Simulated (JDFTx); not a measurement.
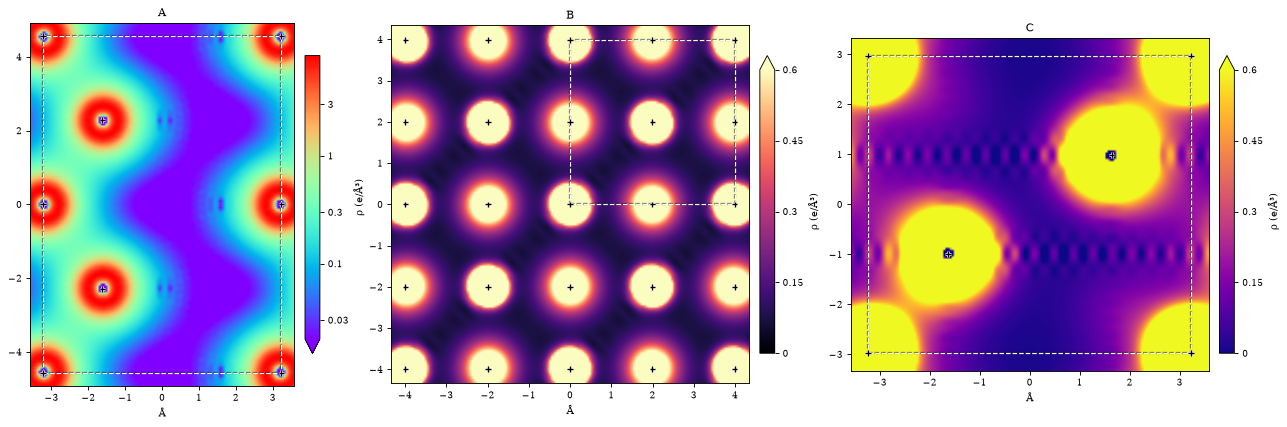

The valence charge density (pseudo) of 3 systems, each on a plane through atoms (crosses mark nuclei in the plane).

All numbers below come from Kohn-Sham DFT of a periodic cell, PBEsol, PseudoDojo-SR-PBEsol-0.4.1-standard (JDFTx 1.7.0 (patched build)).

System 1: Sn, the (011) plane of the conventional cell. Space group Fd-3m.

```
Sn
1.0
     6.46669    0.00000    0.00000
     0.00000    6.46669    0.00000
     0.00000    0.00000    6.46669
Sn
8
Direct
  0.25000 0.25000 0.25000
  0.75000 0.75000 0.25000
  0.75000 0.25000 0.75000
  0.25000 0.75000 0.75000
  0.00000 0.00000 0.00000
  0.50000 0.50000 0.00000
  0.50000 0.00000 0.50000
  0.00000 0.50000 0.50000
```

System 2: LiH, the (001) plane of the conventional cell. Space group Fm-3m.

```yaml
crystal:
  lattice:
    - [3.99034, 0.00000, 0.00000]
    - [0.00000, 3.99034, 0.00000]
    - [0.00000, 0.00000, 3.99034]
  atoms:
    - { symbol: Li, position: [0.00000, 0.00000, 0.00000] }
    - { symbol: Li, position: [0.50000, 0.50000, 0.00000] }
    - { symbol: Li, position: [0.50000, 0.00000, 0.50000] }
    - { symbol: Li, position: [0.00000, 0.50000, 0.50000] }
    - { symbol: H, position: [0.50000, 0.00000, 0.00000] }
    - { symbol: H, position: [0.00000, 0.50000, 0.00000] }
    - { symbol: H, position: [0.00000, 0.00000, 0.50000] }
    - { symbol: H, position: [0.50000, 0.50000, 0.50000] }
```

System 3: TaSe$_{2}$, the (110) plane of the conventional cell. Space group P-3m1; a cell that goes back to a database of computed crystals (as listed there, or changed since), not necessarily the ambient phase; not relaxed (largest force 1.0 eV/Å); computed pressure about 4 GPa in this cell.

Question: Which map belongs to which system?

Answer: Panel A is system 1, Sn: the plane holds Sn. Sn–Sn (2.80 Å): ρ at the midpoint is about 0.37 e/Å³. Panel B is system 2, LiH: the plane holds Li and H. Li–H (2.00 Å): ρ at the midpoint is about 0.13 e/Å³. Panel C is system 3, TaSe$_{2}$: the plane holds Ta and Se. Ta–Se (2.55 Å): ρ at the midpoint is about 0.5 e/Å³.

Wall-clock times: PBEsol single point (2 atoms), 3.4 min on one thread of Intel Xeon at 2.5 GHz (Skylake/Cascade Lake); PBEsol equation of state (2 runs, 2 to 3 atoms), 13 s to 7.1 min each on one thread of Arm Neoverse V2. Launch command of the longest: `jdftx -c 1 -i TaSe2.in -o TaSe2.out`. Each time covers all that its run computed. The hosts were shared, so the times are rough.
